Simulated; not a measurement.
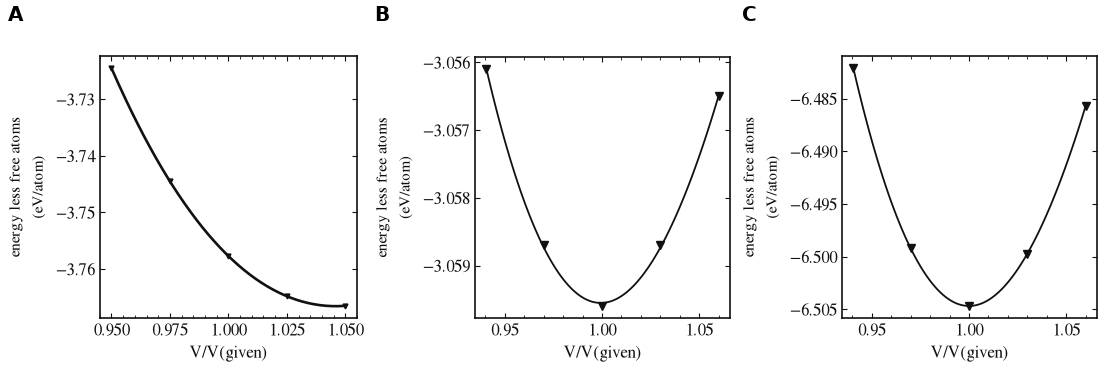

Each panel shows the energy less free atoms against V/V(given) for one of these solids: LiH, Fm-3m (No. 225), 8.0 Å³/atom; LuP, Fm-3m (No. 225), 21.1 Å³/atom; SnTe, Fm-3m (No. 225), 31.4 Å³/atom.

Computed with an electronic-structure code: periodic Kohn-Sham DFT of a crystal at fixed atoms, scaled to the stated factor times the given cell; pressure positive in compression, energy less spherical unpolarised free atoms. Level: PBE.

**Match the panels to the solids.**

A is SnTe (energy less free atoms from −3.7665 eV/atom to −3.7245 eV/atom); B is LiH (energy less free atoms from −3.0596 eV/atom to −3.0561 eV/atom, V0 8.037 Å³/atom, B0 36.3 GPa); C is LuP (energy less free atoms from −6.5047 eV/atom to −6.4821 eV/atom, V0 21.08 Å³/atom, B0 88 GPa).

For LuP, limits of the calculation: no spin-orbit coupling on heavy atoms.

For SnTe, limits of the calculation: no spin-orbit coupling on heavy atoms; small gap, it may come from the mesh.

Cost: 15 timed runs behind this (inputs of 2 atoms) needed 2.4 to 46 s of wall time each (median 12 s), on one thread of various AMD EPYC and Intel Xeon processors. The hosts were shared, and the program was a development build.
